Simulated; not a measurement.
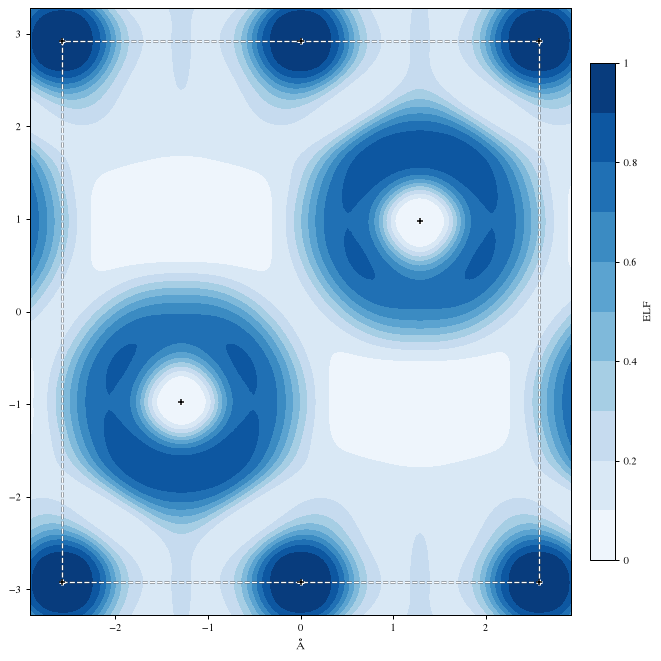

The ELF on a plane through atoms (crosses mark nuclei in the plane).

These are results of DFT PBE, scalar-relativistic, plane waves, PAW, not measurements.

Candidates:
A. RbCl, a = 4.74 Å, b = 4.74 Å, c = 11.60 Å, α = 90.00°, β = 90.00°, γ = 120.00°. Space group Fm-3m; a generated structure, not necessarily the stable one.
B. CoS, a = 3.38 Å, b = 3.38 Å, c = 5.15 Å, α = 90.00°, β = 90.00°, γ = 120.00°. Space group P6₃/mmc; computed pressure about −3 GPa in this cell; computed without spin polarisation.
C. BN, a = 3.62 Å, b = 3.62 Å, c = 3.62 Å, α = 90.00°, β = 90.00°, γ = 90.00°. Space group F-43m; a cell that goes back to a database of computed crystals (as listed there, or changed since), not necessarily the ambient phase.

Which candidate gave the map?

Answer. Candidate B: CoS on the (110) plane of the conventional cell, which holds Co and S. Co–S (2.34 Å): the ELF peaks at about 0.85 in the valence shell of S, 0.8 Å from its nucleus, and is about 0.45 at the midpoint.

Wall times: PBE single point (4 atoms), 13 s; PBE cell relaxation (2 runs, 2 to 6 atoms), 5 to 28 s each. They ran on one thread of Arm Neoverse V1. Each time covers all that its run computed. The hosts were shared, so the times are rough. The program was a development build.
